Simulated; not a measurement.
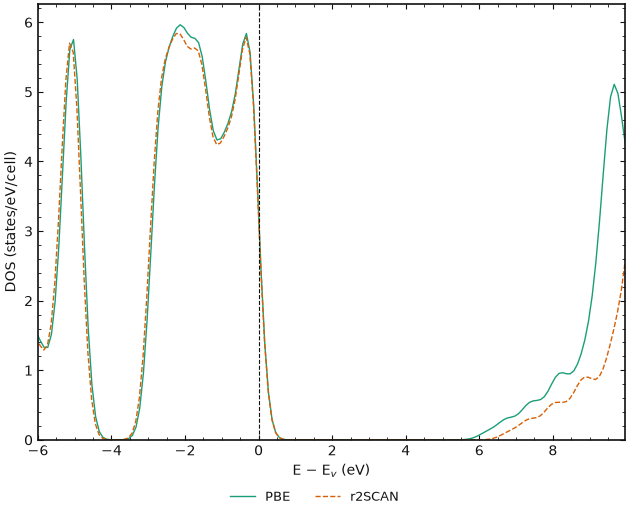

Total densities of states of SiO2, space group I-42d (No. 122), 6 atoms in the primitive cell (a = 4.955 Å, c = 7.311 Å (tetragonal axes)), by two methods on the same cell. The DOS curves are built from the levels of the k mesh with Gaussians 0.55 eV wide, which also blur the band edges; ripples of that width can come from the mesh. Each is counted from its own valence-band top.

**What changes from one method to the other?**

PBE gives a gap of 5.96 eV and r2SCAN gives a gap of 6.55 eV.

Settings. PBE: PseudoDojo standard (PBE files), no spin polarisation, no spin-orbit coupling, 8×8×8 k mesh, 1143 eV cutoff, Fermi-Dirac smearing of 0.05 eV. r2SCAN: built-in PAW, no spin polarisation, no spin-orbit coupling, 8×8×8 k mesh, 500 eV cutoff, Fermi-Dirac smearing of 0.05 eV.

Gaps are the smallest over all k points computed. The cell is at 0 GPa in r2SCAN and 4 GPa in PBE. LDA, GGA and most meta-GGA functionals understate gaps. The usual form of SiO2 is α-quartz. r2SCAN: the PAW data sets were made with another functional.

Wall times with 6 atoms in the input: r2SCAN band structure, 37 s on one thread of Intel Xeon at 2.3 GHz; PBE band structure, 1.8 min on 2 threads of Arm Neoverse V2. The times give a sense of scale, and aren't a controlled comparison. The hosts were shared, and the program was a development build.
